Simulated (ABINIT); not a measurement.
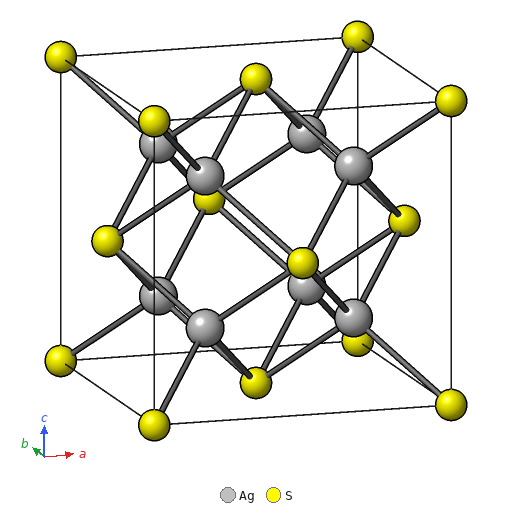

System: Ag₂S, space group Fm-3m (No. 225). The picture shows the conventional cell.

Input file:
```
# Datasets: one volume each
ndtset 7
getwfk -1
scalecart1 3*0.9795861087
scalecart2 3*0.9864848297
scalecart3 3*0.9932883884
scalecart4 3*1.0000000000
scalecart5 3*1.0066227096
scalecart6 3*1.0131594038
scalecart7 3*1.0196128224

# Pseudopotentials
pp_dirpath "./"
pseudos "Ag.GGA_PBE-JTH.xml, S.GGA_PBE-JTH.xml"

# Structure
acell 8.3487839371 8.3487839371 8.3487839371
rprim
     0.0000000000     0.7071067812     0.7071067812
     0.7071067812     0.0000000000     0.7071067812
     0.7071067812     0.7071067812     0.0000000000
ntypat 2
znucl 47 16
natom 3
typat 1 1 2
xred
     0.2500000000     0.2500000000     0.2500000000
     0.7500000000     0.7500000000     0.7500000000
     0.0000000000     0.0000000000     0.0000000000

# Plane-wave basis
ecut 20.0
pawecutdg 40.0

# k points
kptopt 1
ngkpt 7 7 7
nshiftk 1
shiftk 0.0 0.0 0.0

# Exchange and correlation
ixc 15

# Bands and occupations
nband 18
occopt 3
tsmear 0.05 eV

# SCF cycle
nstep 100
tolvrs 1.0e-9

# Output
iomode 3
prtwf 1
prtden 0
prteig 0
prtebands 0
enunit 2
```

Command:
```bash
abinit run.abi > log 2>&1
```

How it was computed, with ABINIT 10.8.3: plane-wave DFT, no spin polarisation; energies at scaled volumes of the given cell, shape and fractions fixed, counted from the fit's minimum, third-order Birch-Murnaghan fit. Level: RPBE.

- k mesh: 7×7×7
- occupations: Fermi–Dirac
- smearing width: 0.05 eV
- potentials: JTH PAW PBE v2.0
- wave cutoff: 544.2 eV
- program settings: ecut fine grid 1088.46 eV

Describe the result: the energy and pressure against volume. The volume takes the values 19.11, 19.51, 19.92, 20.33, 20.73, 21.14, 21.54 Å³/atom.

A third-order Birch–Murnaghan fit gives V0 = 21.28 Å³/atom, B0 = 52.9 GPa and B′ = 5.0. The energy is 45.55 meV/atom at volume 19.11 Å³/atom and 0.52 meV/atom at 21.54 Å³/atom; the lowest computed point is at volume 21.14 Å³/atom (0.17 meV/atom), in a single well. The pressure falls from 7.39 GPa at volume 19.11 Å³/atom to −0.68 GPa at 21.54 Å³/atom, and changes sign near 21.26 Å³/atom.

```
volume (Å³/atom)  energy (meV/atom)  pressure (GPa)
           19.11              45.55            7.39
           19.51              28.88            5.61
           19.92              16.46            4.05
           20.33               7.80            2.66
           20.73               2.47            1.42
           21.14               0.17            0.30
           21.54               0.52           -0.68
```

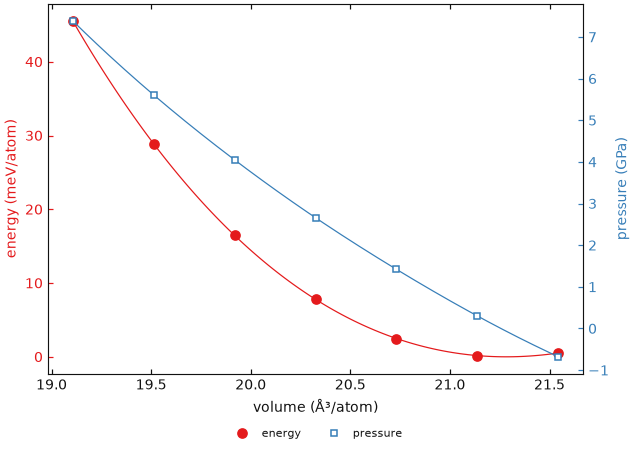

Limits of the calculation: pressures at fixed basis lie under the slope of the energies.

The RPBE equation of state behind this (3 atoms in its input) needed 2.8 min of wall time on one thread of Arm Neoverse V1. The host was shared, so the time is rough.
